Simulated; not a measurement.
## Run report: Ti35O18, geometry relaxation (part 1 of 4)

Ti35O18 (defect cell, 53 atoms in the cell), computed with DFT PBE, scalar-relativistic, plane waves, PAW, spin-polarised.

The structure derives from a Materials Project entry.

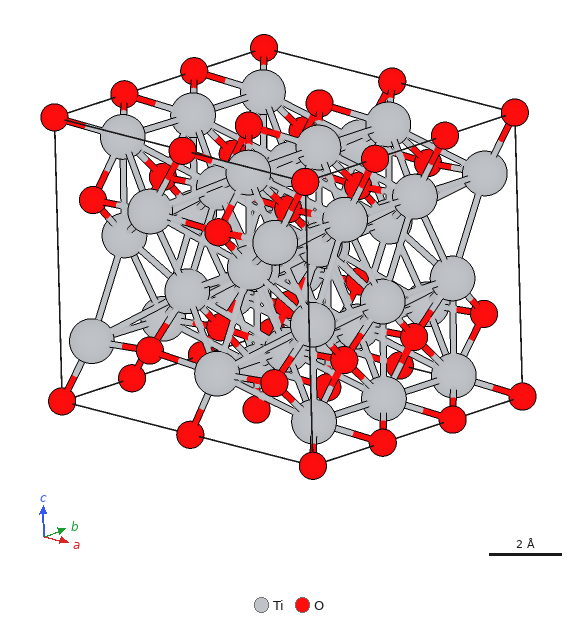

Fig. 1: The structure as given in the input (ball-and-stick view of the cell of the calculation, seen at an oblique angle). An atom can appear more than once, as a periodic image.

## Summary

| quantity | value |
| --- | --- |
| outcome | converged |
| electrons treated | 528 |
| free energy | −97750.5256 eV |
| Fermi energy | 14.329 eV |
| net moment of the cell | 0.00 μB |
| integrated absolute moment | 0.00 μB |
| final volume | 671.88 Å³ |
| largest force (length of the vector) at the end | 0.048 eV/Å |
| hardware | 8 threads of Arm Neoverse V1, 24 GiB of memory available, shared host |
| wall time | 5.5 min (CPU time 43 min) |
| peak memory | 6.6 GiB |

## Remarks

The program warns: starting moments were lost or changed. The k-point mesh may be coarse for a cell of this size, so the results may not be converged.

## Input
```yaml
crystal:
  lattice:
    - [9.299102, 0.0, 0.0]
    - [0.0, 8.81314, 0.0]
    - [-0.284697, 0.0, 8.198192]
  atoms:
    - { symbol: Ti, position: [0.3669713775, 0.4951470945, 0.0848217713] }
    - { symbol: Ti, position: [0.3683279983, 0.8342037575, 0.0823247565] }
    - { symbol: Ti, position: [0.8679, 0.166667, 0.084537] }
    - { symbol: Ti, position: [0.8679, 0.5, 0.084537] }
    - { symbol: Ti, position: [0.8679, 0.833333, 0.084537] }
    - { symbol: Ti, position: [0.126597, 0.166667, 0.572219] }
    - { symbol: Ti, position: [0.126597, 0.5, 0.572219] }
    - { symbol: Ti, position: [0.126597, 0.833333, 0.572219] }
    - { symbol: Ti, position: [0.626597, 0.166667, 0.572219] }
    - { symbol: Ti, position: [0.626597, 0.5, 0.572219] }
    - { symbol: Ti, position: [0.626597, 0.833333, 0.572219] }
    - { symbol: Ti, position: [0.1310446541, 0.1665118026, 0.9203370986] }
    - { symbol: Ti, position: [0.1321, 0.5, 0.915463] }
    - { symbol: Ti, position: [0.1321, 0.833333, 0.915463] }
    - { symbol: Ti, position: [0.6347191887, 0.1624677045, 0.910051605] }
    - { symbol: Ti, position: [0.6321, 0.5, 0.915463] }
    - { symbol: Ti, position: [0.6321, 0.833333, 0.915463] }
    - { symbol: Ti, position: [0.3681487926, 0.1722338641, 0.4292224188] }
    - { symbol: Ti, position: [0.373403, 0.5, 0.427781] }
    - { symbol: Ti, position: [0.373403, 0.833333, 0.427781] }
    - { symbol: Ti, position: [0.873403, 0.166667, 0.427781] }
    - { symbol: Ti, position: [0.873403, 0.5, 0.427781] }
    - { symbol: Ti, position: [0.873403, 0.833333, 0.427781] }
    - { symbol: Ti, position: [0.375352017, -0.0010115022, 0.7540548085] }
    - { symbol: Ti, position: [0.3697002935, 0.3326759536, 0.7551527043] }
    - { symbol: Ti, position: [0.37291, 0.666667, 0.756749] }
    - { symbol: Ti, position: [0.87291, 0.0, 0.756749] }
    - { symbol: Ti, position: [0.87291, 0.333333, 0.756749] }
    - { symbol: Ti, position: [0.87291, 0.666667, 0.756749] }
    - { symbol: Ti, position: [0.1262183366, -0.0002530348, 0.2407666752] }
    - { symbol: Ti, position: [0.1314571089, 0.3336975496, 0.2391311871] }
    - { symbol: Ti, position: [0.12709, 0.666667, 0.243251] }
    - { symbol: Ti, position: [0.6280763257, -0.0033728614, 0.2409958441] }
    - { symbol: Ti, position: [0.6271392593, 0.3300383307, 0.2436579658] }
    - { symbol: Ti, position: [0.62709, 0.666667, 0.243251] }
    - { symbol: O, position: [0.3519984064, 0.0068238596, 0.2570978282], spin: 0.5 }
    - { symbol: O, position: [0.3591083372, 0.3342827557, 0.2607497809], spin: 0.5 }
    - { symbol: O, position: [0.354286, 0.666667, 0.257952] }
    - { symbol: O, position: [0.854286, 0.0, 0.257952] }
    - { symbol: O, position: [0.854286, 0.333333, 0.257952] }
    - { symbol: O, position: [0.854286, 0.666667, 0.257952] }
    - { symbol: O, position: [0.145714, 0.0, 0.742048] }
    - { symbol: O, position: [0.145714, 0.333333, 0.742048] }
    - { symbol: O, position: [0.145714, 0.666667, 0.742048] }
    - { symbol: O, position: [0.645714, 0.0, 0.742048] }
    - { symbol: O, position: [0.645714, 0.333333, 0.742048] }
    - { symbol: O, position: [0.645714, 0.666667, 0.742048] }
    - { symbol: O, position: [0.0, 0.0, 0.0] }
    - { symbol: O, position: [0.0, 0.333333, 0.0] }
    - { symbol: O, position: [0.0, 0.666667, 0.0] }
    - { symbol: O, position: [0.5066889791, 0.0051172431, -0.0040215111], spin: 0.5 }
    - { symbol: O, position: [0.4974823273, 0.3322959446, 0.0031781528], spin: 0.5 }
    - { symbol: O, position: [0.5, 0.666667, 0.0] }
magnetization:
  spin_polarized: true
basis:
  ecutwfc: 420
  fft_grid_basis: typed
kpoints:
  mp_grid: { grid: [1, 2, 2] }
hamiltonian:
  xc: pbe
  pseudopotentials: { kind: paw }
scf:
  occupations: { method: gaussian, width: 0.05 }
output:
  forces: true
  stress: false
  eigenvalues: false
  bader: false
  write_density: false
  volumetric_format: npy
  populations: true
relax:
  adjacent_minimum: "off"
  max_steps: 30
  f_tol: 0.05
```

Launched with:
```bash
dft run input.yaml --threads 8 --pin off --max-ram 16384MiB --backend cpu --events-out ev --progress --plain --runs-dir out
```

## Output
```
settings of this run that can trade accuracy for cost: output.eigenvalues: false. Do not mix this run's numbers with those of runs without the same settings; the input reference describes each key
Engine: dft, aarch64-unknown-linux-gnu
Pseudopotentials: kind: paw
Pseudopotential: Ti, paw, valence charge 12, recommended cutoff 420 eV (normal), Ti.paw
Pseudopotential: O, paw, valence charge 6, recommended cutoff 420 eV (normal), O.paw
Functional definition: PBE
  parameter kappa = 0.804
  parameter beta = 0.06672455060314922
  exchange = pbe_x(kappa = kappa, mu = beta*pi^2/3)
  correlation = pbe_c(beta = beta)
Crystal: 53 atoms, lattice volume = 671.877 Å³
Basis set: ecut = 420 eV, 13157 PW (Γ), exchange–correlation on 128×120×120 points (8 copies of the dense FFT grid, shifted against one another)
Bands: 318, of which v1, the nominal top of the filled ones, is band 264 counted from 1 (263 counted from 0)
Symmetry: 1 space group operations
Space group: P1 (ITA 1), of the structure as read, at distance tolerance 8.8e-5 Å
Magnetic group: BNS 1.1 (UNI 1), of the structure as read, at distance tolerance 8.8e-5 Å
k-points: 4
Non-local potential: Ti, projectors of the file, l = 0: 3, l = 1: 2, l = 2: 3, l = 3: 1
Non-local potential: O, projectors of the file, l = 0: 2, l = 1: 2, l = 2: 1
PAW form: soft (Blöchl's): semilocal exchange-correlation on the pseudo side does not see the compensation charge
PAW one-centre angular grid: Ti, 590 points (default); XC on 64 Gauss nodes
PAW one-centre angular grid: O, 110 points (default); XC on 64 Gauss nodes
Initial density: superposition of atomic densities (chi_scale 0.1, normalization cell, long waves 7 % of neutral atoms (reshape's long-wave potential 1.07 eV rms, cloud 2.26 Å wide))
Starting moments: Σ|m| = 2 μB on 4 of 53 sites
Initial wavefunctions: pseudopotential atomic-orbital guess
Functional: x = pbe(κ = 0.804, μ = 0.2195149727645171), c = pbe(β = 0.06672455060314922)
SCF iter   1: F=—  HF=-97839.129026 eV  |F-HF|=—  |Δ(HF+E_count)|=         —  Δρ=1.11e-1 (↑1.11e-1 ↓1.06e-1)  dr2=1.34e3  dr2_m=3.14e-1  M=0.387 μB ∫|m|=1.211 μB  β_m=0.30  ethr=3.10e-3  ⟨swp⟩=7.8  Hψ=11065  notcnv=0  defer=2
Mixer restart at iter 1: flushing history
preconditioner: auto → Kerker (q_TF=auto, 2.621 Å⁻¹)  [metal: Δε(μ)=0.014 eV  Ē_g=6.136 eV  σ=0.050 eV  W_gap=0.16  n_scr=202 (ndim 8)  ℏωp=22.6 eV  f_vac=0.000  D(μ)=36.93/eV (n_scr^D=356)]
spin=Collinear: Kerker preconditioning applied to the charge; magnetization (m = ρ↑ − ρ↓) channel mixes plain (no charge-response kernel on spin).
SCF iter   2: F=—  HF=-97772.514441 eV  |F-HF|=—  |Δ(HF+E_count)|=    6.66e1  Δρ=4.27e-2 (↑4.27e-2 ↓3.87e-2)  dr2=1.68e2  dr2_m=2.45e-1  M=0.219 μB ∫|m|=0.807 μB  β_m=0.32  ethr=3.10e-3  ⟨swp⟩=4.0  Hψ=5771  notcnv=0  defer=308
SCF iter   3: F=—  HF=-97757.893492 eV  |F-HF|=—  |Δ(HF+E_count)|=    1.46e1  Δρ=2.52e-2 (↑2.52e-2 ↓2.47e-2)  dr2=9.41e1  dr2_m=1.66e-1  M=0.106 μB ∫|m|=0.559 μB  β_m=0.37  ethr=3.10e-3  ⟨swp⟩=4.1  Hψ=4082  notcnv=0  defer=326
SCF iter   4: F=—  HF=-97752.624585 eV  |F-HF|=—  |Δ(HF+E_count)|=    5.27e0  Δρ=1.63e-2 (↑1.49e-2 ↓1.63e-2)  dr2=3.53e1  dr2_m=6.90e-2  M=0.035 μB ∫|m|=0.340 μB  β_m=0.44  ethr=3.10e-3  ⟨swp⟩=3.4  Hψ=3522  notcnv=0  defer=338
SCF iter   5: F=—  HF=-97750.549919 eV  |F-HF|=—  |Δ(HF+E_count)|=    2.07e0  Δρ=9.48e-3 (↑9.47e-3 ↓9.48e-3)  dr2=4.53e0  dr2_m=1.16e-3  M=-0.017 μB ∫|m|=0.135 μB  β_m=0.44  ethr=3.10e-3  ⟨swp⟩=3.5  Hψ=3699  notcnv=0  defer=337
SCF iter   6: F=—  HF=-97749.920978 eV  |F-HF|=—  |Δ(HF+E_count)|=   6.29e-1  Δρ=5.57e-3 (↑5.57e-3 ↓5.54e-3)  dr2=1.49e0  dr2_m=9.80e-4  M=-0.014 μB ∫|m|=0.085 μB  β_m=0.51  ethr=8.58e-4  ⟨swp⟩=3.6  Hψ=3492  notcnv=0  defer=339
SCF iter   7: F=—  HF=-97749.858291 eV  |F-HF|=—  |Δ(HF+E_count)|=         —  Δρ=3.92e-3 (↑3.92e-3 ↓3.92e-3)  dr2=8.94e-1  dr2_m=4.33e-4  M=-0.006 μB ∫|m|=0.055 μB  β_m=0.51  ethr=2.83e-4  ⟨swp⟩=2.6  Hψ=3183  notcnv=0  defer=339
SCF iter   8: F=—  HF=-97749.797379 eV  |F-HF|=—  |Δ(HF+E_count)|=   6.09e-2  Δρ=1.81e-3 (↑1.81e-3 ↓1.81e-3)  dr2=1.95e-1  dr2_m=2.31e-4  M=-0.004 μB ∫|m|=0.040 μB  β_m=0.54  ethr=1.69e-4  ⟨swp⟩=2.4  Hψ=3059  notcnv=0  defer=339
SCF iter   9: F=—  HF=-97749.796458 eV  |F-HF|=—  |Δ(HF+E_count)|=   9.21e-4  Δρ=1.56e-3 (↑1.55e-3 ↓1.56e-3)  dr2=1.65e-1  dr2_m=8.82e-5  M=-0.002 μB ∫|m|=0.028 μB  β_m=0.54  ethr=3.70e-5  ⟨swp⟩=2.0  Hψ=3035  notcnv=0  defer=339
SCF iter  10: F=—  HF=-97749.787971 eV  |F-HF|=—  |Δ(HF+E_count)|=   8.49e-3  Δρ=9.34e-4 (↑9.34e-4 ↓9.24e-4)  dr2=6.31e-2  dr2_m=4.57e-6  M=-0.000 μB ∫|m|=0.013 μB  β_m=0.49  ethr=3.13e-5  ⟨swp⟩=2.0  Hψ=3180  notcnv=0  defer=339
SCF iter  11: F=—  HF=-97749.784492 eV  |F-HF|=—  |Δ(HF+E_count)|=   3.48e-3  Δρ=4.61e-4 (↑4.61e-4 ↓4.54e-4)  dr2=1.60e-2  dr2_m=7.12e-6  M=0.001 μB ∫|m|=0.008 μB  β_m=0.58  ethr=1.20e-5  ⟨swp⟩=2.0  Hψ=3302  notcnv=0  defer=339
SCF iter  12: F=—  HF=-97749.784550 eV  |F-HF|=—  |Δ(HF+E_count)|=   5.78e-5  Δρ=4.53e-4 (↑4.53e-4 ↓4.53e-4)  dr2=1.37e-2  dr2_m=1.71e-6  M=0.000 μB ∫|m|=0.003 μB  β_m=0.49  ethr=3.03e-6  ⟨swp⟩=2.0  Hψ=3238  notcnv=0  defer=339
SCF iter  13: F=—  HF=-97749.784207 eV  |F-HF|=—  |Δ(HF+E_count)|=   3.42e-4  Δρ=1.58e-4 (↑1.55e-4 ↓1.58e-4)  dr2=1.83e-3  dr2_m=1.13e-6  M=0.000 μB ∫|m|=0.003 μB  β_m=0.60  ethr=2.59e-6  ⟨swp⟩=2.0  Hψ=3082  notcnv=0  defer=339
SCF iter  14: F=—  HF=-97749.784289 eV  |F-HF|=—  |Δ(HF+E_count)|=   8.16e-5  Δρ=1.37e-4 (↑1.37e-4 ↓1.36e-4)  dr2=9.62e-4  dr2_m=1.92e-7  M=0.000 μB ∫|m|=0.002 μB  β_m=0.55  ethr=3.46e-7  ⟨swp⟩=2.0  Hψ=3083  notcnv=0  defer=339
SCF iter  15: F=—  HF=-97749.784238 eV  |F-HF|=—  |Δ(HF+E_count)|=   5.14e-5  Δρ=5.08e-5 (↑5.08e-5 ↓5.07e-5)  dr2=1.67e-4  dr2_m=1.32e-7  M=0.000 μB ∫|m|=0.001 μB  β_m=0.58  ethr=1.82e-7  ⟨swp⟩=2.0  Hψ=3087  notcnv=0  defer=339
SCF iter  16: F=—  HF=-97749.784256 eV  |F-HF|=—  |Δ(HF+E_count)|=   1.79e-5  Δρ=3.32e-5 (↑3.29e-5 ↓3.32e-5)  dr2=7.35e-5  dr2_m=3.22e-8  M=0.000 μB ∫|m|=0.001 μB  β_m=0.56  ethr=3.16e-8  ⟨swp⟩=2.0  Hψ=3083  notcnv=0  defer=339
SCF iter  17: F=-97749.784241 eV  HF=-97749.784253 eV  |F-HF|=1.22e-5  |Δ(HF+E_count)|=   2.62e-6  Δρ=1.75e-5 (↑1.73e-5 ↓1.75e-5)  dr2=1.63e-5  dr2_m=2.11e-8  M=0.000 μB ∫|m|=0.001 μB  ethr=1.18e-8  ⟨swp⟩=4.0  Hψ=5352  notcnv=0
WARN: the starting moments were not kept: the SCF closed with an absolute magnetisation of 5.8e-4 μB, where they sum to 2 μB in size (4 sites). That is at most 0.1 of that sum. Measured as dr2_m measures the in/out step, that magnetisation stands 5.0e-9 eV from none, at or under the dr2_threshold of 6.3e-5 eV: it is no larger than a step whose dr2_m would equal this threshold. The system may hold no moment; this SCF shows only that its start led to no more than that. To try another start: raise the starting moments (crystal.atoms[].spin, magnetization.per_species, magnetization.initial_magnetization, or on a non-collinear deck that types none of these the spinor_matrix: blocks that start its atoms; where the total moment is fixed, keep their sum and leave initial_magnetization as it is; typed ones take the place of any that the run laid by itself, positive ones on a crystal's lanthanoids without a Hubbard term where scf.initial_density.shell_occupations: [] is typed) or, if the notice of its spin-set hold's release reads "site moments contracting" or "site moments show no strong build", lengthen the hold (scf.mixing.spin_hold: { on: { confirm: 4 } }). Each may lead to a state that holds a moment. A second SCF, from the converged charge density, with the starting moments and any scf.initial_density.shell_occupations laid on it anew, would have followed, and was not run: the deck does not ask for one (magnetization.retry_lost_moments is false, the default). To let it run, set magnetization.retry_lost_moments: true and run the deck again, where that key's refused combinations let it; where memory then withholds it, that run's warning says so.
SCF 1 converged in 17 iterations: F = -97749.784241 eV  dr2 = 1.63e-5
  greatest PAW one-centre occupation: 0.999 electrons in one spin orbital (limit 2), on the Ti atom at site 14 (counted from 0), in its partial waves of l = 0
relax step   1: F+E_penalty+E_count = -97749.78424076 eV  Δ(F+E_penalty+E_count) = +0.000e0 eV  max|allowed force component| = 1.598e0 eV/Å  Δτ_max = 0.0000 Å  (17 SCF iters, dr2 threshold 6.25e-5 eV, accepted)
Initial density: handed on by an earlier stage of this run
Starting moments: Σ|m| = 2 μB on 4 of 53 sites; this step starts from the density that it was given
Initial wavefunctions: those handed on with the density
iter 1 solved again at ethr=3.65e-4 eV; its pass at ethr=3.10e-3 eV (dr2=1.93e0 eV) is discarded
```
